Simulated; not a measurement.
# Geometry relaxation of TaN

The run: geometry relaxation of TaN (P6₃/mmc, 4 atoms in the cell). Method and program: DFT LDA, scalar-relativistic, plane waves, PAW, no spin polarisation.

The structure derives from an entry of the Crystallography Open Database. Figures and captions count atoms from 1; the log counts them from 0 in places.

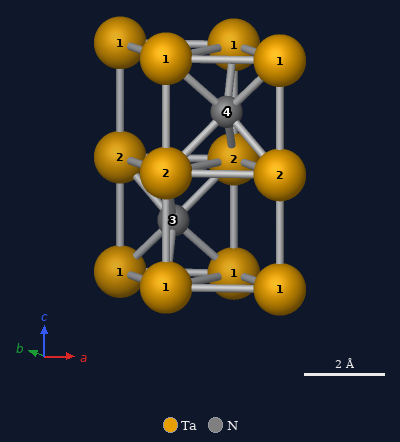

*The structure as given in the input (ball-and-stick view of the cell of the calculation, seen slightly off an axis; atoms are numbered from 1 in the order of the input).*

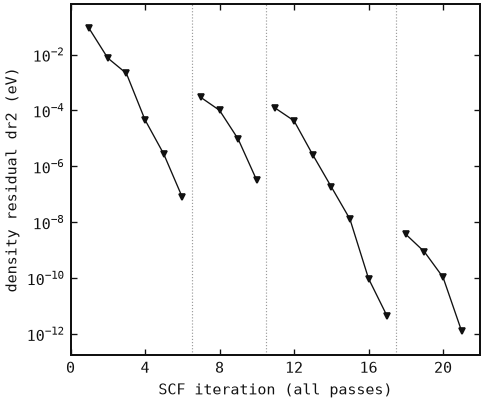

*Convergence of the self-consistent field: density residual dr2 against the SCF iteration. The dotted lines part the SCF passes of the relaxation: geometry steps, rejected trials and re-solves on a re-selected basis.*

The passes take 6, 4, 7 and 4 iterations.

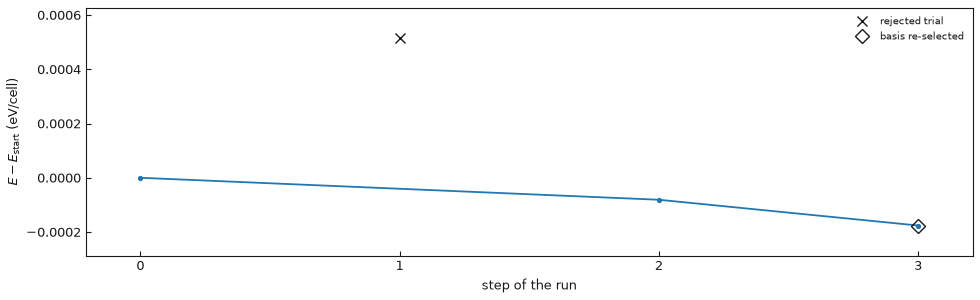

*Progress of the relaxation, step by step (the first geometry is step 0 here and step 1 in the log).*

The energy falls by 0.1 meV per cell of the calculation in 2 geometry steps. All forces vanish by symmetry, so only the cell relaxes. Pressure: 0.32 GPa at the start and 0.03 GPa at the end. The line search rejected the trial step at point 1 (counted from 0) and went back. No atom moves by more than 0.005 Å relative to the cell. The volume changes by +0.1 %, with a = b 2.873 → 2.872 Å (0.0 %), c 5.814 → 5.821 Å (+0.1 %). The space group stays P6_3/mmc (No. 194). A last SCF at the same geometry on a re-selected plane-wave basis shifts the energy by −0.1 meV per cell of the calculation. (Atoms are counted from 1 in the order of the input.)

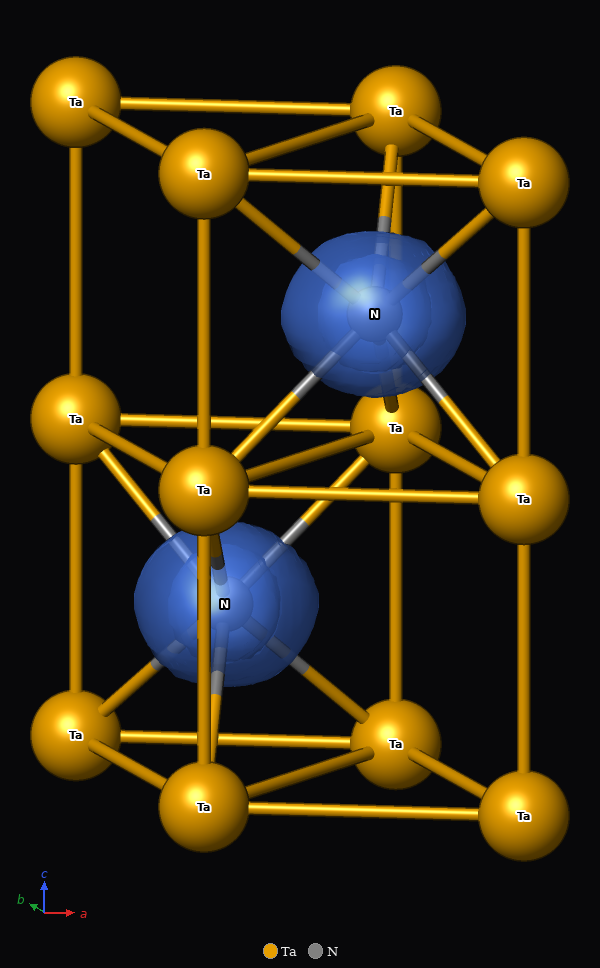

*Isosurface of the electron localisation function at 0.75 (blue), seen slightly off an axis. Only the valence region is drawn (cores and ρ < 0.01 e/Å³ removed). Sticks mark near contacts. The outline is the cell set on symmetry axes.*

Values along the shortest contacts: Ta–N (2.21 Å): the ELF is about 0.15 at the midpoint (no shared pair; the contact is polar). Ta–Ta (2.87 Å): the ELF is about 0.25 at the midpoint; no shared electron pair. The fields are those of the smooth PAW valence density.

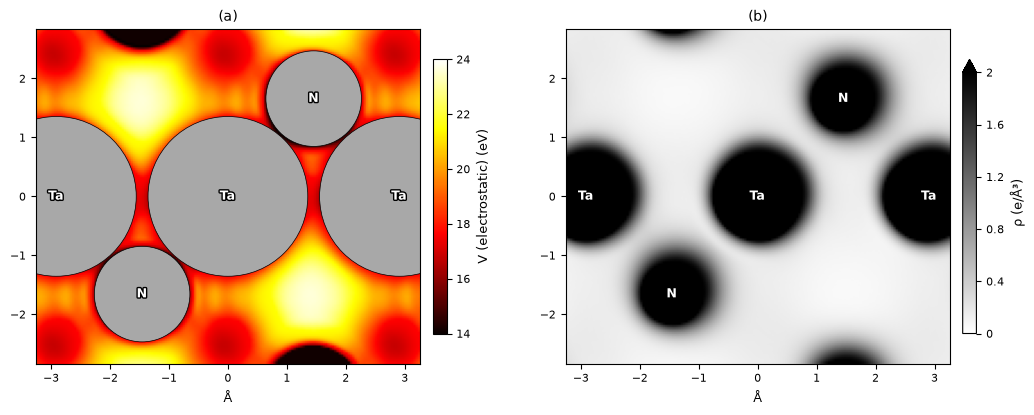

*(a) electrostatic potential energy of an electron; (b) valence charge density (pseudo) on the (110) plane of the conventional cell. Grey discs, where drawn, cover atomic cores.*

The section cuts through Ta and N sites. Ta–N (2.21 Å): ρ is about 0.55 e/Å³ halfway. Away from the nuclei the density in this plane falls to 0.1 e/Å³ at its lowest. Outside the cores the potential energy rises away from the atoms and is highest about 1.6 Å from the nearest atoms; outside the discs it spans about 9 eV, and its zero is arbitrary.

These pictures come from the run below.

**The input**
```yaml
crystal:
  lattice:
    - [2.872767049, 0.0, 0.0]
    - [-1.4363835245, 2.4878892436, 0.0]
    - [0.0, 0.0, 5.8136402979]
  atoms:
    - { symbol: Ta, position: [0.0, 0.0, 0.0] }
    - { symbol: Ta, position: [0.0, 0.0, 0.5] }
    - { symbol: "N", position: [0.3333333333, 0.6666666667, 0.25] }
    - { symbol: "N", position: [0.6666666667, 0.3333333333, 0.75] }
basis:
  ecutwfc: 420
kpoints:
  mp_grid: { grid: [18, 18, 8] }
hamiltonian:
  xc: lda
scf:
  occupations: { method: gaussian, width: 0.1 }
output:
  forces: true
  stress: true
  eigenvalues: true
  write_density: true
  write_potential: true
  elf: true
  volumetric_format: npy
relax:
  adjacent_minimum: "off"
  f_tol: 0.005
  max_steps: 80
  cell: { stress_tol: 0.05 }
```

Command:
```bash
dft run input.yaml --threads 1 --pin off --max-ram 3072MiB --backend cpu --events-out ev --progress --plain --runs-dir out
```

**What the program printed**
```
Engine: dft, x86_64-unknown-linux-gnu
Pseudopotentials: kind: paw
Pseudopotential: Ta, paw, valence charge 13, recommended cutoff 420 eV (normal), Ta.paw
Pseudopotential: N, paw, valence charge 5, recommended cutoff 420 eV (normal), N.paw
Functional definition: SPW92
  exchange = slater_x
  correlation = pw_c
Crystal: 4 atoms, lattice volume = 41.551 Å³
Basis set: ecut = 420 eV, 799 PW (Γ)
Bands: 22, of which v1, the nominal top of the filled ones, is band 18 counted from 1 (17 counted from 0)
Symmetry: 24 space group operations
Space group: P63/mmc (ITA 194), of the structure as read, at distance tolerance 3.5e-5 Å
k-points: 185 of 2592
Non-local potential: Ta, projectors of the file, l = 0: 3, l = 1: 2, l = 2: 2, l = 3: 1
Non-local potential: N, projectors of the file, l = 0: 2, l = 1: 2, l = 2: 1
PAW form: soft (Blöchl's): semilocal exchange-correlation on the pseudo side does not see the compensation charge
PAW frozen core: Ta, regenerated for the run's functional, and the local potential with it (the file was generated under x = pbe(κ = 0.804, μ = 0.2195149727645171), c = pbe(β = 0.06672455060314922))
PAW frozen core: N, regenerated for the run's functional, and the local potential with it (the file was generated under x = pbe(κ = 0.804, μ = 0.2195149727645171), c = pbe(β = 0.06672455060314922))
PAW one-centre angular grid: Ta, 590 points (default); XC on 64 Gauss nodes
PAW one-centre angular grid: N, 110 points (default); XC on 64 Gauss nodes
Initial density: superposition of atomic densities (neutral atoms: chi_scale 0, normalization atom), corrected by the library's trained network
Initial wavefunctions: pseudopotential atomic-orbital guess
Functional: x = slater, c = lda
SCF iter   1: F=—  HF=-20117.754280 eV  |F-HF|=—  |Δ(HF+E_count)|=         —  Δρ=1.54e-2  dr2=8.60e-2  ethr=1.77e-3  ⟨swp⟩=5.1  Hψ=18171  notcnv=0
preconditioner: auto → Kerker (q_TF=auto, 2.664 Å⁻¹)  [metal: Δε(μ)=0.034 eV  Ē_g=9.591 eV  σ=0.100 eV  W_gap=0.19  n_scr=10 (ndim 8)  ℏωp=25.8 eV  f_vac=0.000  D(μ)=1.06/eV (n_scr^D=2)]
SCF iter   2: F=—  HF=-20117.734867 eV  |F-HF|=—  |Δ(HF+E_count)|=   1.94e-2  Δρ=5.44e-3  dr2=7.52e-3  ethr=2.39e-4  ⟨swp⟩=1.6  Hψ=5981  notcnv=0  defer=1
SCF iter   3: F=—  HF=-20117.733031 eV  |F-HF|=—  |Δ(HF+E_count)|=   1.84e-3  Δρ=2.67e-3  dr2=2.12e-3  ethr=2.09e-5  ⟨swp⟩=1.1  Hψ=4164  notcnv=0  defer=1
SCF iter   4: F=—  HF=-20117.732357 eV  |F-HF|=—  |Δ(HF+E_count)|=   6.74e-4  Δρ=3.38e-4  dr2=4.61e-5  ethr=5.88e-6  ⟨swp⟩=2.3  Hψ=6062  notcnv=0  defer=1
SCF iter   5: F=—  HF=-20117.732348 eV  |F-HF|=—  |Δ(HF+E_count)|=   9.46e-6  Δρ=8.97e-5  dr2=2.80e-6  ethr=1.28e-7  ⟨swp⟩=2.1  Hψ=5935  notcnv=0  defer=1
SCF iter   6: F=-20117.732347 eV  HF=-20117.732347 eV  |F-HF|=2.44e-8  |Δ(HF+E_count)|=   5.92e-7  Δρ=1.53e-5  dr2=7.84e-8  ethr=2.78e-10  ⟨swp⟩=7.7  Hψ=29902  notcnv=0
SCF 1 converged in 6 iterations: F = -20117.732347 eV  dr2 = 7.84e-8
  greatest PAW one-centre occupation: 1.000 electrons in one spin orbital (limit 2), on the Ta atom at site 1 (counted from 0), in its partial waves of l = 0
relax step   1: F+E_penalty+E_count = -20117.73234694 eV  Δ(F+E_penalty+E_count) = +0.000e0 eV  max|allowed force component| = 2.961e-16 eV/Å  Δτ_max = 0.0000 Å  P = +0.321 GPa  Ω = 41.551 Å³  (6 SCF iters, dr2 threshold 1.00e-7 eV, accepted)
Crystal: 4 atoms, lattice volume = 41.558 Å³
Initial density: handed on by an earlier stage of this run
Initial wavefunctions: those handed on with the density
iter 1 solved again at ethr=6.09e-7 eV; its pass at ethr=3.10e-3 eV (dr2=2.19e-4 eV) is discarded
SCF iter   1: F=—  HF=-20117.731951 eV  |F-HF|=—  |Δ(HF+E_count)|=         —  Δρ=7.84e-4  dr2=2.92e-4  ethr=6.09e-7  ⟨swp⟩=2.8  Hψ=25895  notcnv=0
preconditioner: auto → Kerker (q_TF=auto, 2.664 Å⁻¹)  [metal: Δε(μ)=0.008 eV  Ē_g=9.641 eV  σ=0.100 eV  W_gap=0.04  n_scr=10 (ndim 8)  ℏωp=25.8 eV  f_vac=0.000  D(μ)=1.02/eV (n_scr^D=2)]
SCF iter   2: F=—  HF=-20117.731874 eV  |F-HF|=—  |Δ(HF+E_count)|=   7.71e-5  Δρ=4.43e-4  dr2=1.01e-4  ethr=6.09e-7  ⟨swp⟩=2.2  Hψ=5514  notcnv=0
SCF iter   3: F=—  HF=-20117.731833 eV  |F-HF|=—  |Δ(HF+E_count)|=   4.13e-5  Δρ=1.37e-4  dr2=9.45e-6  ethr=2.80e-7  ⟨swp⟩=2.8  Hψ=6956  notcnv=0
SCF iter   4: F=-20117.731830 eV  HF=-20117.731830 eV  |F-HF|=1.19e-7  |Δ(HF+E_count)|=   2.59e-6  Δρ=3.75e-5  dr2=3.14e-7  ethr=1.11e-9  ⟨swp⟩=8.0  Hψ=30311  notcnv=0
SCF 2 converged in 4 iterations: F = -20117.731830 eV  dr2 = 3.14e-7
relax step   2: F+E_penalty+E_count = -20117.73183010 eV  Δ(F+E_penalty+E_count) = +5.168e-4 eV  max|allowed force component| = 3.469e-16 eV/Å  Δτ_max = 0.0000 Å  P = +0.057 GPa  Ω = 41.558 Å³  energy of the carried Pulay correction = -2.568e-5 eV  (4 SCF iters, dr2 threshold 4.00e-7 eV, rejected (line search))
Crystal: 4 atoms, lattice volume = 41.576 Å³
iter 1 solved again at ethr=2.31e-7 eV; its pass at ethr=3.10e-3 eV (dr2=8.33e-5 eV) is discarded
SCF iter   1: F=—  HF=-20117.732480 eV  |F-HF|=—  |Δ(HF+E_count)|=         —  Δρ=5.20e-4  dr2=1.20e-4  ethr=2.31e-7  ⟨swp⟩=2.9  Hψ=25801  notcnv=0
preconditioner: auto → Kerker (q_TF=auto, 2.664 Å⁻¹)  [metal: Δε(μ)=0.014 eV  Ē_g=9.646 eV  σ=0.100 eV  W_gap=0.08  n_scr=10 (ndim 8)  ℏωp=25.8 eV  f_vac=0.000  D(μ)=1.05/eV (n_scr^D=2)]
SCF iter   2: F=—  HF=-20117.732448 eV  |F-HF|=—  |Δ(HF+E_count)|=   3.20e-5  Δρ=2.95e-4  dr2=4.26e-5  ethr=2.31e-7  ⟨swp⟩=1.5  Hψ=4329  notcnv=0
SCF iter   3: F=—  HF=-20117.732429 eV  |F-HF|=—  |Δ(HF+E_count)|=   1.87e-5  Δρ=7.29e-5  dr2=2.62e-6  ethr=1.18e-7  ⟨swp⟩=2.9  Hψ=7038  notcnv=0
SCF iter   4: F=—  HF=-20117.732428 eV  |F-HF|=—  |Δ(HF+E_count)|=   8.72e-7  Δρ=2.49e-5  dr2=1.84e-7  ethr=7.29e-9  ⟨swp⟩=2.0  Hψ=5645  notcnv=0
SCF iter   5: F=—  HF=-20117.732428 eV  |F-HF|=—  |Δ(HF+E_count)|=   5.25e-8  Δρ=6.03e-6  dr2=1.29e-8  ethr=5.10e-10  ⟨swp⟩=2.0  Hψ=5848  notcnv=0
SCF iter   6: F=—  HF=-20117.732428 eV  |F-HF|=—  |Δ(HF+E_count)|=   3.20e-9  Δρ=5.49e-7  dr2=9.56e-11  ethr=3.59e-11  ⟨swp⟩=2.0  Hψ=5742  notcnv=0
SCF iter   7: F=-20117.732428 eV  HF=-20117.732428 eV  |F-HF|=1.82e-11  |Δ(HF+E_count)|=  3.64e-12  Δρ=1.08e-7  dr2=4.29e-12  ethr=1.00e-12  ⟨swp⟩=6.0  Hψ=19298  notcnv=0
SCF 3 converged in 7 iterations: F = -20117.732428 eV  dr2 = 4.29e-12
relax step   3: F+E_penalty+E_count = -20117.73242799 eV  Δ(F+E_penalty+E_count) = -8.104e-5 eV  max|allowed force component| = 2.174e-16 eV/Å  Δτ_max = 0.0000 Å  P = +0.029 GPa  Ω = 41.576 Å³  energy of the carried Pulay correction = -9.307e-5 eV  (7 SCF iters, accepted)
Initial wavefunctions: pseudopotential atomic-orbital guess (no wavefunctions were taken with the density)
iter 1 solved again at ethr=2.33e-8 eV; its pass at ethr=3.10e-3 eV (dr2=8.39e-6 eV) is discarded
SCF iter   1: F=—  HF=-20117.732522 eV  |F-HF|=—  |Δ(HF+E_count)|=         —  Δρ=8.04e-6  dr2=3.68e-9  ethr=2.33e-8  ⟨swp⟩=3.4  Hψ=30626  notcnv=0
preconditioner: auto → Kerker (q_TF=auto, 2.664 Å⁻¹)  [metal: Δε(μ)=0.012 eV  Ē_g=9.645 eV  σ=0.100 eV  W_gap=0.07  n_scr=10 (ndim 8)  ℏωp=25.8 eV  f_vac=0.000  D(μ)=1.05/eV (n_scr^D=2)]
SCF iter   2: F=—  HF=-20117.732523 eV  |F-HF|=—  |Δ(HF+E_count)|=   8.28e-7  Δρ=4.14e-6  dr2=8.67e-10  ethr=1.02e-11  ⟨swp⟩=2.9  Hψ=7986  notcnv=0
SCF iter   3: F=—  HF=-20117.732523 eV  |F-HF|=—  |Δ(HF+E_count)|=  7.89e-10  Δρ=1.55e-6  dr2=1.06e-10  ethr=2.41e-12  ⟨swp⟩=2.0  Hψ=4617  notcnv=0
SCF iter   4: F=-20117.732523 eV  HF=-20117.732523 eV  |F-HF|=1.09e-11  |Δ(HF+E_count)|=  1.31e-10  Δρ=6.14e-8  dr2=1.24e-12  ethr=1.00e-12  ⟨swp⟩=6.4  Hψ=18312  notcnv=0
SCF 4 converged in 4 iterations: F = -20117.732523 eV  dr2 = 1.24e-12
relax step   4: F+E_penalty+E_count = -20117.73252268 eV  Δ(F+E_penalty+E_count) = -9.470e-5 eV  max|allowed force component| = 2.313e-16 eV/Å  Δτ_max = 0.0000 Å  P = +0.032 GPa  Ω = 41.576 Å³  stress off target by 3.74e-2 GPa  SCF on the basis re-selected at this cell (its energy is not comparable with the rows above)  (4 SCF iters)
basis re-selected at this cell: Δ(F+E_penalty+E_count) = -9.470e-5 eV, ΔP = +0.003 GPa vs the last step (what re-selecting the basis moved, of the pressure what is left beyond the Pulay correction that the steps carried, after the strain that the cell walked since its last selection, with what the two solves' SCF thresholds leave and, on support functions, any second-order correction that the steps lacked; it is no measure of the basis error at this ecutwfc). This SCF's stress stands 3.74e-2 GPa from its target on what of the cell is left free (relax.cell.stress_tol is 5.00e-2 GPa) and its largest allowed force component is 2.31e-16 eV/Å (relax.f_tol is 5.00e-3 eV/Å): within both
SCF converged after 4 iterations
Free energy (F): -20117.732523 eV
Harris-Foulkes:  -20117.732523 eV  (|F-HF|=1.09e-11)
Internal energy: -20117.727278 eV  (E = F + TS)
E sigma→0 (E₀):  -20117.729900 eV
Entropy (-TS):   -0.005245 eV (-1.311 meV/atom)
Fermi energy:    20.682538 eV
--- Per-component energies (eV) ---
  E_band       = -85.252551
  E_kinetic    = 1004.188312
  E_local      = -1165.200583  (includes V_loc(G=0)·N_el)
  E_nonlocal   = 135.378639
  E_hartree    = 392.351383
  E_xc         = -556.997054
  E_vxc        = -565.740214  (∫ρ·V_xc dr)
  E_paw        = -16535.596850  (= ΣΔE_a)
  E_vpaw       = -278.581820  (= ΣTr[D̂ρ^β])
  E_aug_tail   = 0.000348  (compensation charges beyond the density's cutoff)
  E_ewald      = -3392.529367
  E_core_change = 0.677894  (= ΣΔE_core)
  E_smearing   = -0.005245  (= −TS)
  E_closure    = -0.000000  (closes the sum)
  Σ components = -20117.732523   (vs F -20117.732523, Δ=0.00e0)
--- Forces (eV/Å), atoms counted from 1 ---
  atom   1  Ta     0.00000000    -0.00000000    -0.00000000
  atom   2  Ta     0.00000000    -0.00000000     0.00000000
  atom   3  N     -0.00000000     0.00000000     0.00000000
  atom   4  N     -0.00000000    -0.00000000    -0.00000000
  max |Σ_I F_I| component: 2.96e-16 eV/Å
--- Stress (GPa, compression-positive) ---
        0.030007       0.000000      -0.000000
       -0.000000       0.030007       0.000000
       -0.000000       0.000000       0.037409
  P = ⅓ Tr σ = 0.0325 GPa (0.325 kbar)
--- Band table (eV; the first three rows and the last of 185) ---
  k-point 0: bands = ["-47.6056", "-47.5593", "-14.8495", "-13.9479", "-13.6551", "-13.6551", "-13.5815", "-13.5815", "3.0230", "5.7115", "11.2020", "15.6614", "15.6614", "16.1894", "17.1573", "18.6811", "18.6811", "20.4140", "20.4140", "21.2434", "21.2434", "23.1646"]
  k-point 1: bands = ["-47.6038", "-47.5610", "-14.8176", "-13.9849", "-13.6524", "-13.6524", "-13.5844", "-13.5844", "3.1068", "5.5697", "11.3865", "15.7275", "15.7275", "15.7899", "17.5305", "18.3815", "18.3815", "20.7120", "20.7120", "21.2914", "21.2914", "22.8436"]
  k-point 2: bands = ["-47.5988", "-47.5661", "-14.7259", "-14.0891", "-13.6445", "-13.6445", "-13.5924", "-13.5924", "3.3493", "5.1996", "11.8844", "15.0635", "15.9236", "15.9236", "17.8020", "17.8020", "18.2095", "21.2437", "21.2437", "21.4236", "21.4236", "22.0368"]
  k-point 184: bands = ["-47.4666", "-47.4666", "-14.4952", "-14.4952", "-14.4775", "-14.4775", "-14.1164", "-14.1164", "5.5649", "5.5649", "13.2271", "13.2271", "14.8186", "14.8186", "14.8833", "14.8833", "20.2708", "20.2708", "23.5386", "23.5386", "23.9904", "23.9904"]
--- Relaxed structure (3 steps of the walk, 2 accepted, 1 SCFs on fresh bases) ---
  F+E_penalty+E_count = -20117.73252268 eV   max|allowed force component| = 2.313e-16 eV/Å   (the final SCF, on the basis selected at the relaxed cell)
  cell:  # Å, volume = 41.5758 Å³
    - [2.8718464000155435, 0.0, 0.0]
    - [-1.4359232000077717, 2.4870919381803476, 0.0]
    - [0.0, 0.0, 5.8208676599937705]
  atoms:
    - { symbol: Ta, position: [-7.772775355182959e-35, 2.6812040072285543e-35, 3.2351347261629486e-38] }
    - { symbol: Ta, position: [-7.415695167338231e-35, 2.2780154347129815e-35, 0.5] }
    - { symbol: N, position: [0.33333333333333337, 0.6666666666666667, 0.25] }
    - { symbol: N, position: [0.6666666666666665, 0.33333333333333337, 0.7499999999999999] }
```

**Trajectory as extended XYZ (Å, eV, eV/Å), 4 frames, from step=1 to step=4**
```
4
Lattice="2.8728 0.0000 0.0000 -1.4364 2.4879 0.0000 0.0000 0.0000 5.8136" Properties=species:S:1:pos:R:3:forces:R:3 step=1 energy=-20117.73235 pressure_GPa=0.32
Ta    0.0000    0.0000    0.0000    0.0000   0.0000   0.0000
Ta    0.0000    0.0000    2.9068    0.0000   0.0000   0.0000
N     0.0000    1.6586    1.4534    0.0000   0.0000   0.0000
N     1.4364    0.8293    4.3602    0.0000   0.0000   0.0000
4
Lattice="2.8682 0.0000 0.0000 -1.4341 2.4840 0.0000 0.0000 0.0000 5.8331" Properties=species:S:1:pos:R:3:forces:R:3 step=2 energy=-20117.73183 pressure_GPa=0.06 accepted=F
Ta    0.0000    0.0000    0.0000    0.0000   0.0000   0.0000
Ta    0.0000    0.0000    2.9166    0.0000   0.0000   0.0000
N     0.0000    1.6560    1.4583    0.0000   0.0000   0.0000
N     1.4341    0.8280    4.3749    0.0000   0.0000   0.0000
4
Lattice="2.8718 0.0000 0.0000 -1.4359 2.4871 0.0000 0.0000 0.0000 5.8209" Properties=species:S:1:pos:R:3:forces:R:3 step=3 energy=-20117.73243 pressure_GPa=0.03
Ta    0.0000    0.0000    0.0000    0.0000   0.0000   0.0000
Ta    0.0000    0.0000    2.9104    0.0000   0.0000   0.0000
N     0.0000    1.6581    1.4552    0.0000   0.0000   0.0000
N     1.4359    0.8290    4.3657    0.0000   0.0000   0.0000
4
Lattice="2.8718 0.0000 0.0000 -1.4359 2.4871 0.0000 0.0000 0.0000 5.8209" Properties=species:S:1:pos:R:3:forces:R:3 step=4 energy=-20117.73252 pressure_GPa=0.03
Ta    0.0000    0.0000    0.0000    0.0000   0.0000   0.0000
Ta    0.0000    0.0000    2.9104    0.0000   0.0000   0.0000
N     0.0000    1.6581    1.4552    0.0000   0.0000   0.0000
N     1.4359    0.8290    4.3657    0.0000   0.0000   0.0000
```

**Summary**

```tsv
quantity	value
outcome	converged
space group (tolerance 0.01 Å)	P6₃/mmc (194)
electrons treated	36
free energy	−20117.7325 eV
Fermi energy	20.683 eV
gap on the k-point mesh	none (metallic)
pressure	0.03 GPa
final volume	41.58 Å³
largest force (length of the vector) at the end	under 0.001 eV/Å
final cell	a = 2.872 Å, b = 2.872 Å, c = 5.821 Å, α = 90.00°, β = 90.00°, γ = 120.00°
hardware	1 thread of Intel Xeon @ 2.50GHz (Skylake/Cascade Lake), 189 GiB of memory available, shared host
wall time	77 s
peak memory	0.45 GiB
```

**Remarks**

Spin–orbit coupling is left out, which matters for Ta.
